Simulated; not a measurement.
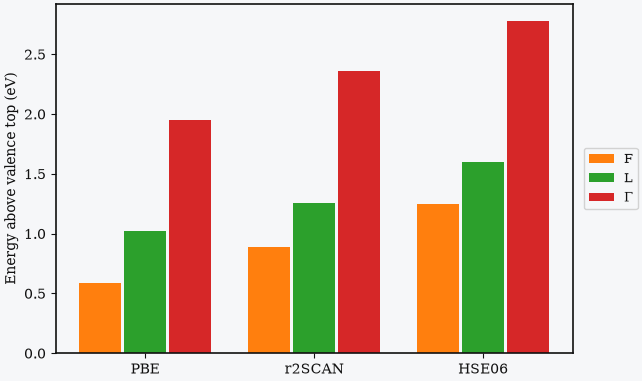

Lowest conduction level at each named k point, counted from the valence-band top at Z, by several methods on one cell of GaGeTe, space group R-3m, 6 atoms in the primitive cell, relaxed with r2SCAN+rVV10, then under −5.77 % biaxial xy strain; a = 3.820 Å, c = 35.004 Å (hexagonal axes). All runs are without spin-orbit coupling and carry no moments. Points keep the names that they have in the unstrained cell. The names follow the standardised cell of this lattice; in reduced coordinates of the cell that was run, F is (0.5, 0, 0.5), L is (0.5, 0, 0) and Z is (0.5, 0.5, 0.5). The cell is at 10 GPa in PBE. The smallest gap lies off these points.

Question: Does HSE06 shift these levels rigidly from PBE?

Answer: The shifts are +0.66 eV at F, +0.58 eV at L and +0.83 eV at Γ, and at points that aren't plotted +0.91 eV (Z): over the named points that both runs hold, a spread of 0.33 eV on a mean of 0.74 eV, so one shift doesn't describe them.

Question: How do the methods rank at F?

Answer: From low to high: PBE 0.59, r2SCAN 0.89, HSE06 1.25 eV.

Question: Do the methods agree on which of these conduction levels is lowest?

Answer: Yes: all put it at F.

```
method  program  F (eV)  L (eV)  Γ (eV)
   PBE  unnamed    0.59    1.02    1.95
r2SCAN  unnamed    0.89    1.26    2.36
 HSE06  unnamed    1.25    1.60    2.78
```

Settings. PBE: built-in PAW set, 8×8×8 k mesh, 420 eV cutoff, Fermi-Dirac smearing of 0.02 eV. r2SCAN: built-in PAW set, 8×8×8 k mesh, 500 eV cutoff, fixed occupations. HSE06: built-in PAW set, 4×4×4 k mesh, 420 eV cutoff, fixed occupations.

Spin-orbit coupling is left out, which matters for Te and Ge. The cell comes from a database of computed structures, and whether it is the stable form of this composition wasn't checked. LDA, GGA and most meta-GGA functionals understate gaps. r2SCAN and HSE06: the PAW data sets were made with another functional. HSE06: the k mesh is coarse, so the values aren't converged, least of all with exact exchange. Over all k points computed the smallest gap is 0.46 eV in PBE, 0.74 eV in r2SCAN and 1.08 eV in HSE06, from the valence top at Z to the conduction bottom at (−0.107, 0.333, 0.333) in reduced coordinates. The names follow the standardised cell of this lattice; in reduced coordinates of the cell that was run, Z is (0.5, 0.5, 0.5).

Wall-clock times with 6 atoms in the input: PBE single point, 8.7 s; r2SCAN single point, 24 s; HSE06 single point, 3 min. They ran on 4 threads of Arm Neoverse V1. Launch command: `dft run input.yaml --threads 4 --pin off --max-ram 4608MiB --backend cpu --events-out ev --progress --plain --runs-dir out`. The times give a sense of scale, and aren't a controlled comparison. The hosts were shared, and the program was a development build.
